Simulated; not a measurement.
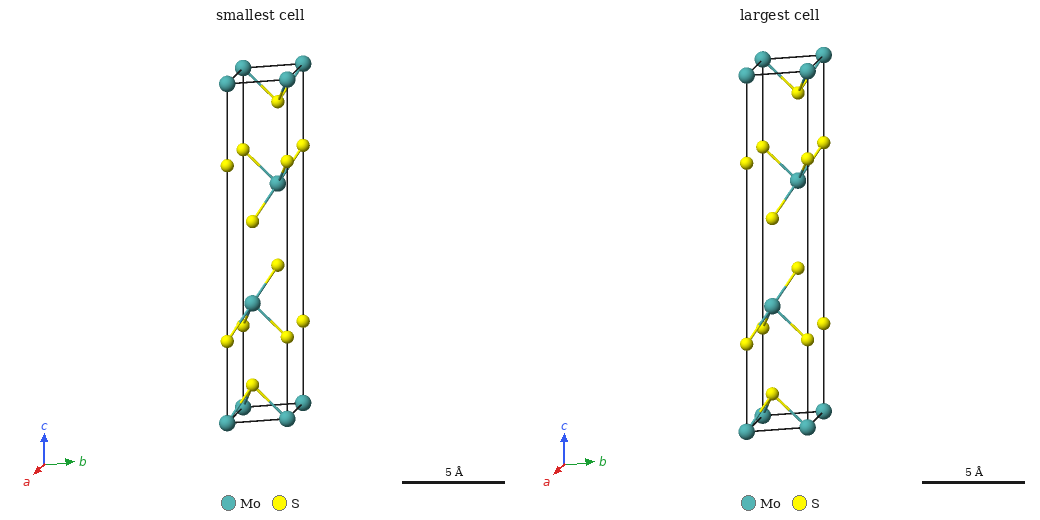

MoS₂, cadmium chloride (CdCl₂) type, space group R-3m (No. 166), relaxed (cell and atoms, zero pressure) with four choices of dispersion term on top of PBEsol; the smallest and the largest of the relaxed conventional cells are drawn to one scale (sticks follow a distance rule). The start was a structure as deposited in the Crystallography Open Database. Other forms of this composition are known.

Alike in all runs: unnamed code; functional PBEsol; potentials built-in PAW; cutoff 420 eV; k mesh 10 × 10 × 10 on the run's cell of 3 atoms; occupations fermi-dirac, width 0.05 eV; no spin polarisation; no spin-orbit coupling. All runs are metallic.

```tsv
level	volume (Å³/atom)	a (Å)	c (Å)
D3(BJ)	15.89	3.080	17.415
D4	16.32	3.098	17.675
D3(BJ)-ATM	16.07	3.087	17.518
none	?	?	?
```

### What does none give?

Volume 17.20 Å³/atom; a 3.126 Å; c 18.287 Å. That is the largest volume of all.

### Order the levels by the relaxed volume, smallest first.

D3(BJ) (15.89 Å³/atom), D3(BJ)-ATM (16.07 Å³/atom), D4 (16.32 Å³/atom), none (17.20 Å³/atom). Rows within a few tenths of a per cent can't be told apart.

Caveat: the plane-wave basis is chosen anew once the cell has moved, so the energies of steps on either side of that aren't comparable; the relaxed volumes lie -10 to -3 % from the starting cell; pairwise dispersion terms can overbind metals strongly.

Cost: 4 timed runs behind this (inputs of 3 atoms) took 36 to 45 s of wall time each, on 2 threads of Intel Xeon at 2.5 GHz (Skylake/Cascade Lake). Of these: PBEsol cell relaxation, 36 s; PBEsol+D3(BJ) cell relaxation, 39 s; PBEsol+D4 cell relaxation, 41 s. The times give a sense of scale, and aren't a controlled comparison. The hosts were shared, and the program was a development build.
